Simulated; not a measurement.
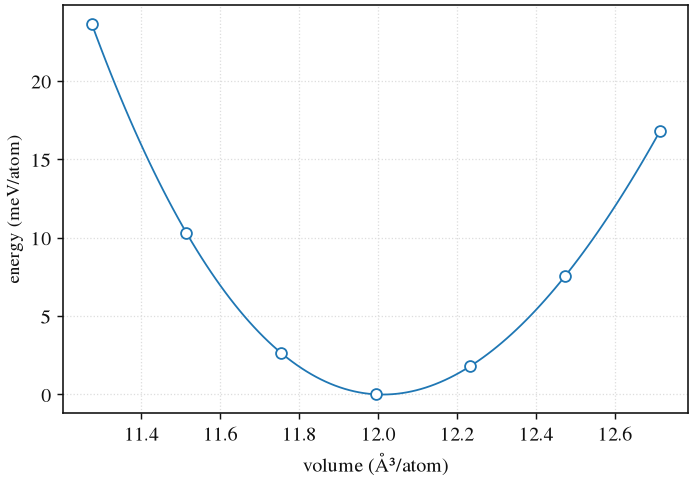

The picture above shows the energy against volume for Cu, space group Cmcm (No. 63).

Cell as given: a = 4.159 Å, b = 4.159 Å, c = 2.475 Å, α = 90.00°, β = 90.00°, γ = 145.93°; 2 atoms.

Calculation: plane-wave DFT, no spin polarisation; energies at scaled volumes of the given cell, shape and fractions fixed, counted from the fit's minimum, third-order Birch-Murnaghan fit. Level: r2SCAN.

k mesh 11×11×11; occupations Fermi–Dirac; smearing width 0.05 eV; potentials built-in PAW; wave cutoff 500 eV; density cutoff 2000 eV.

This calculation gives: equilibrium volume 12.01 Å³/atom and bulk modulus 147 GPa.

Now the level changes from r2SCAN to PBEsol. The second calculation uses wave cutoff 420.0 eV. What happens?

The equilibrium volume falls from 12.01 to 11.87 Å³/atom (−1.2 %) and the bulk modulus rises from 147 to 153 GPa (+4.1 %).

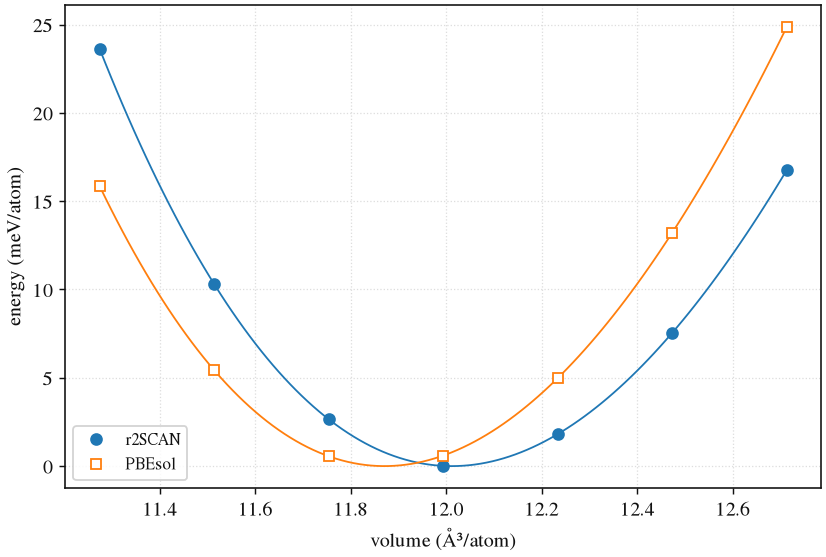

The two results together.

For both, limits of the calculation: shape and atomic fractions are frozen while scaling, which makes layered, chain and framework solids too stiff.

V0 and the bulk modulus come from third-order Birch–Murnaghan fits.

Wall-clock times with 2 atoms in the input: PBEsol single point (7 runs), 4 to 6.1 s each; r2SCAN single point (7 runs), 6.6 to 10 s each; PBEsol equation of state, 32 s; r2SCAN equation of state, 64 s. They ran on 2 threads of Intel Xeon at 2.7 GHz. The times give a sense of scale, and aren't a controlled comparison. The hosts were shared with other jobs. The program was a development build.
